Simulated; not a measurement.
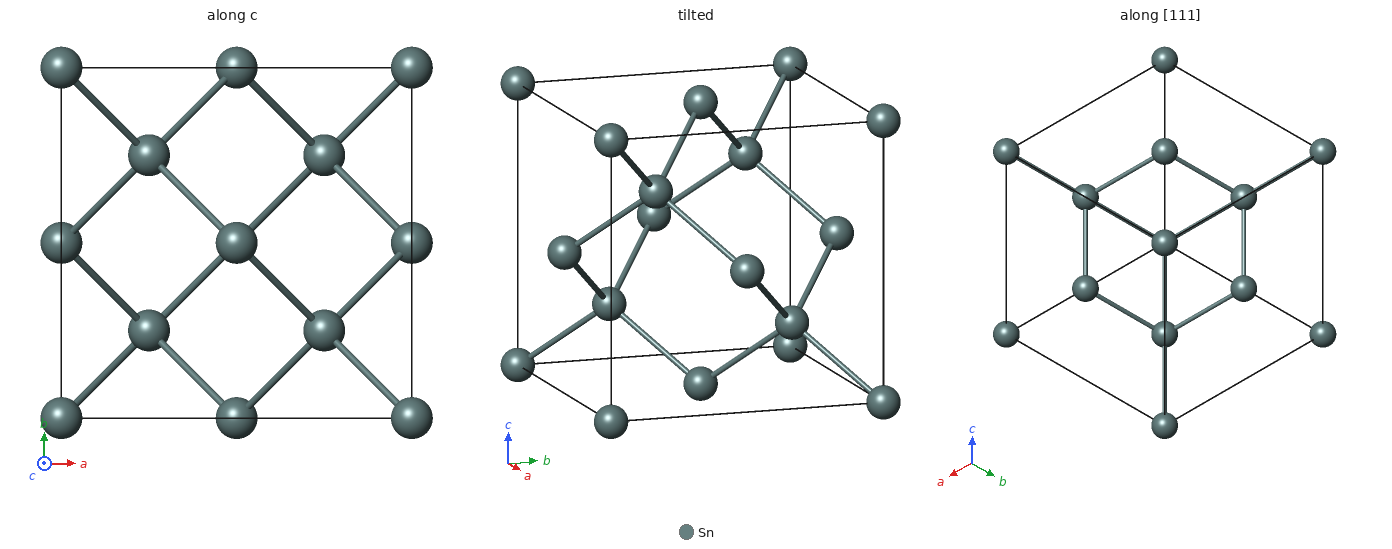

Ball-and-stick representation of a periodic structure, projected along the c axis, slightly off an axis and along [111]. One conventional unit cell is framed, with atoms on its boundary repeated.

The cell is given by a = 6.40 Å, b = 6.40 Å, c = 6.40 Å, α = 90.00°, β = 90.00°, γ = 90.00°.

A stick is drawn for Sn–Sn up to 3.11 Å (cut-off distances).

### What is the number of atoms per cell?

8 (tin), counting shared atoms by their share.

### Give the crystal system and centring.

Face-centred cubic.

### What space-group symmetry does the structure have?

Fd-3m (No. 227), with Sn on 8a.

### What lies around Sn?

Four Sn in a tetrahedral arrangement at about 2.8 Å.

### Describe the bonded network.

The bonds build a three-dimensional framework.

The model was built from a structure as deposited in the Crystallography Open Database. The cell was then strained or its atoms displaced on purpose. It went into a calculation with the program.

Run time: the run behind this (2 atoms in its input) needed 4.1 s on one thread of Arm Neoverse V2, with a peak memory of 0.38 GiB. The command was `dft run input.yaml --threads 1 --pin off --max-ram 3072MiB --backend cpu --events-out ev --progress --plain --runs-dir out`. The host was shared, and the program was a development build.
